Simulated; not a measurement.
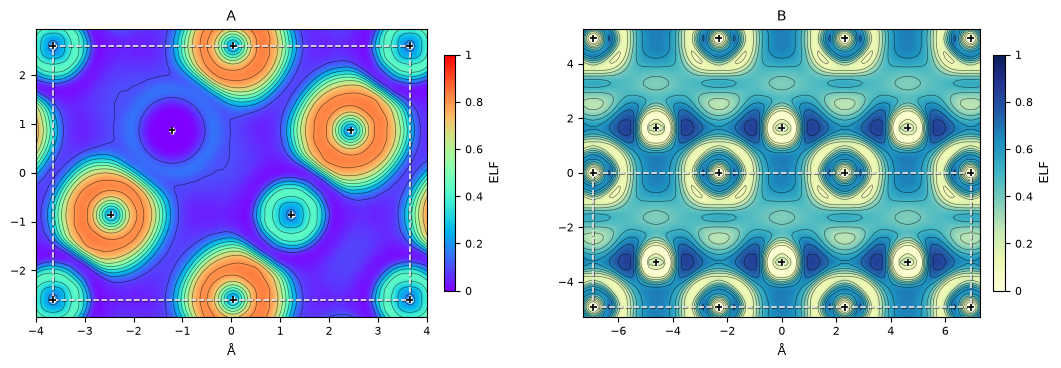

The electron localisation function of 2 systems, each on a plane through atoms (crosses mark nuclei in the plane).

All numbers below come from DFT PBEsol, scalar-relativistic, plane waves, PAW.

System 1: TiAl, the (11̄0) plane of the calculation cell. Space group P-6m2; a cell that goes back to a database of computed crystals (as listed there, or changed since), not necessarily the ambient phase; computed without spin polarisation.

```
CELL_PARAMETERS angstrom
-2.84782 0.00000 0.00000
-1.42391 -2.46629 0.00000
0.00000 0.00000 13.85983
ATOMIC_POSITIONS crystal
Ti 0.00000 0.00000 0.33333
Ti 0.00000 0.00000 0.66667
Ti 0.00000 0.00000 0.00000
Al 0.33333 0.33333 0.16667
Al 0.33333 0.33333 0.50000
Al 0.33333 0.33333 0.83333
```

System 2: Mg2ZnO3, the (110) plane of the conventional cell. Space group P-3m1; a cell that goes back to a database of computed crystals (as listed there, or changed since), not necessarily the ambient phase.

```
Mg Zn O
1.0
     2.99686    0.00000    0.00000
    -1.49843    2.59536    0.00000
     0.00000    0.00000    7.30669
Mg Zn O
2 1 3
Cartesian
  0.0000 1.7302 4.8686
  1.4984 0.8651 2.4381
  0.0000 0.0000 0.0000
  0.0000 1.7302 1.2508
  1.4984 0.8651 6.0559
  0.0000 0.0000 3.6533
```

Q: Which map belongs to which system?

A: Panel A is system 2, Mg2ZnO3: the plane holds Mg, Zn and O. Mg–O (2.10 Å): the ELF peaks at about 0.85 in the valence shell of O, 0.6 Å from its nucleus, and is about 0.30 at the midpoint (a largely ionic contact). Panel B is system 1, TiAl: the plane holds Ti and Al. Ti–Al (2.84 Å): the ELF is about 0.40 at the midpoint.

Wall-clock times with 6 atoms in the input: PBEsol cell relaxation, 16 s on 4 threads of Arm Neoverse V2; PBEsol single point, 48 s on 2 threads of Arm Neoverse N1. Launch command of the longer: `dft run input.yaml --threads 2 --pin off --max-ram 5120MiB --backend cpu --events-out ev --progress --plain --runs-dir out`. This isn't a like-for-like benchmark. The hosts were shared with other jobs. The program was a development build.
